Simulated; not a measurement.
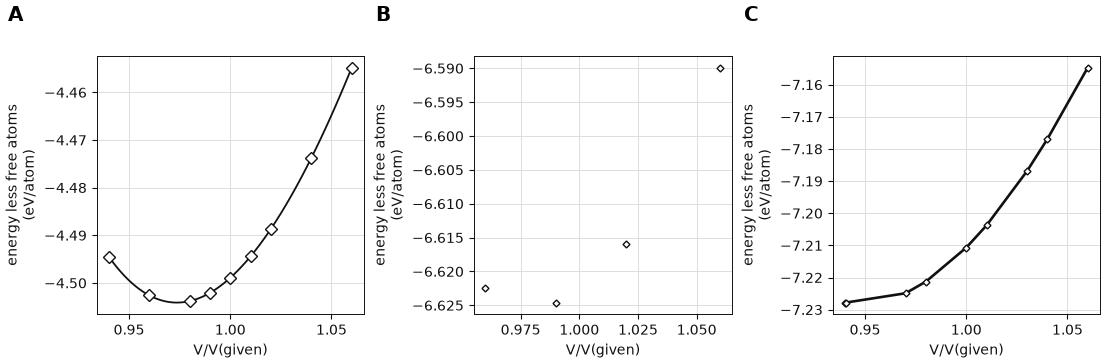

Each panel shows the energy less free atoms against V/V(given) for one of these solids: CuPd, Pm-3m (No. 221), 13.3 Å³/atom; Ti, P6_3/mmc (No. 194), 17.7 Å³/atom; YAs, Fm-3m (No. 225), 24.2 Å³/atom.

Calculation: periodic Kohn-Sham DFT of a crystal at fixed atoms, scaled to the stated factor times the given cell; pressure positive in compression, energy less spherical unpolarised free atoms. Level: PBEsol.

Match the panels to the solids.

Answer. A is CuPd (energy less free atoms from −4.5038 eV/atom to −4.4548 eV/atom, V0 12.99 Å³/atom, B0 185 GPa); B is YAs (energy less free atoms from −6.6246 eV/atom to −6.5899 eV/atom); C is Ti (energy less free atoms from −7.2278 eV/atom to −7.1547 eV/atom).

For Ti, limits of the calculation: shape and atomic fractions are frozen while scaling, which makes layered, chain and framework solids too stiff.

Cost: 22 timed runs behind this (inputs of 2 atoms) needed 5.8 to 26 s of wall time each (median 13 s), on one thread of AMD EPYC 9R45 (Zen 5) or Intel Xeon 6975P-C (Granite Rapids). The hosts were shared, so the times are rough. The program was a development build.
